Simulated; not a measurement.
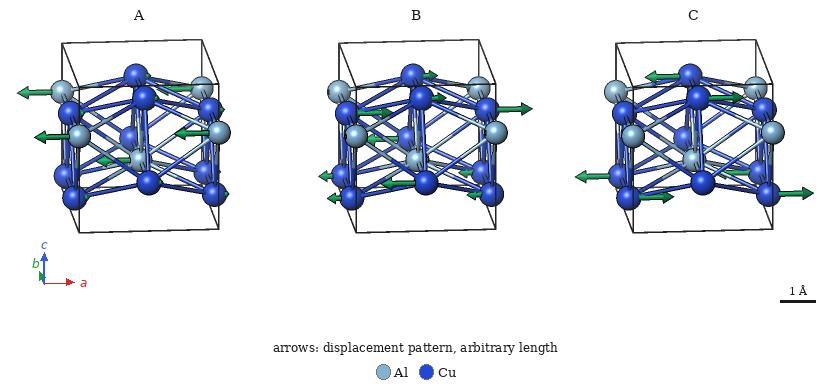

Modes of crystalline AlCu$_{3}$, space group Pmmn (No. 59), at the zone centre. The green arrows give the relative displacements of the atoms. Style: ball-and-stick. Shown: the cell of the calculation, from a free direction.

These are results of DFT LDA, scalar-relativistic, plane waves, PAW, not measurements.

The frequencies depend somewhat on the k-mesh and the smearing.

Which are infrared-active and which Raman-active?

A is B₃u, infrared-active by symmetry (299 cm⁻¹). B is B₂g, Raman-active by symmetry (142 cm⁻¹). C is A_u, silent by symmetry (neither infrared- nor Raman-active) (140 cm⁻¹). The crystal has a centre of inversion, so no mode is both. In a metal the free carriers screen the infrared response.

Timing: the LDA phonon run behind this took 8.3 min of wall time on 4 threads of Intel Xeon at 2.7 GHz, with a peak memory of 3.5 GiB. The host was shared, and the program was a development build.
